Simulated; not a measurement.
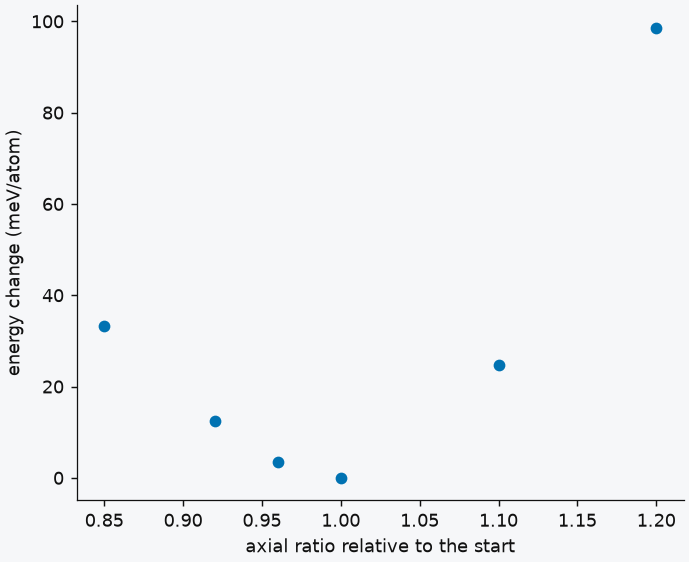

The plot gives the computed energy change against relative axial ratio.

Method: deformation of a crystal at fixed volume, lengths along the axis scaled against those across it, fractional coordinates fixed, by plane-wave density functional theory with PAW datasets, free energies less that of the undisturbed cell, pressure positive in compression; scalar-relativistic. Level: r2SCAN, no spin polarisation.

> For which of these solids was it computed?
A. ZrO₂, P4_2/nmc (No. 137), 11.3 Å³/atom, path tetragonal
B. TiSi, Cmmm (No. 65), 14.4 Å³/atom, path axial
C. AlGaAs₂, R3m (No. 160), 22.8 Å³/atom, path axial

B, TiSi: energy change from 0.00 meV/atom to 98.60 meV/atom. The others give: AlGaAs₂, energy change from 0 meV/atom to 228 meV/atom; ZrO₂, energy change from 0 meV/atom to 440 meV/atom.

For AlGaAs₂, limits of the calculation: the atomic fractions, and in a volume scan the shape, are frozen while scaling, which makes layered, chain and framework solids too stiff.

For TiSi, limits of the calculation: the atomic fractions, and in a volume scan the shape, are frozen while scaling, which makes layered, chain and framework solids too stiff.

For ZrO₂, limits of the calculation: the atomic fractions, and in a volume scan the shape, are frozen while scaling, which makes layered, chain and framework solids too stiff.

Run times: 19 of the runs behind this (r2SCAN single point; inputs of 2 to 6 atoms) took 26 s to 1.7 min of wall time each (median 74 s), on one thread of Intel Xeon at 2.5 GHz (Skylake/Cascade Lake) or Intel Xeon at 2.7 GHz. Launch command: `dft run input.yaml --threads 1 --pin off --max-ram 2560MiB --backend cpu --events-out ev --progress --plain --runs-dir out`. The hosts were shared, and the program was a development build.
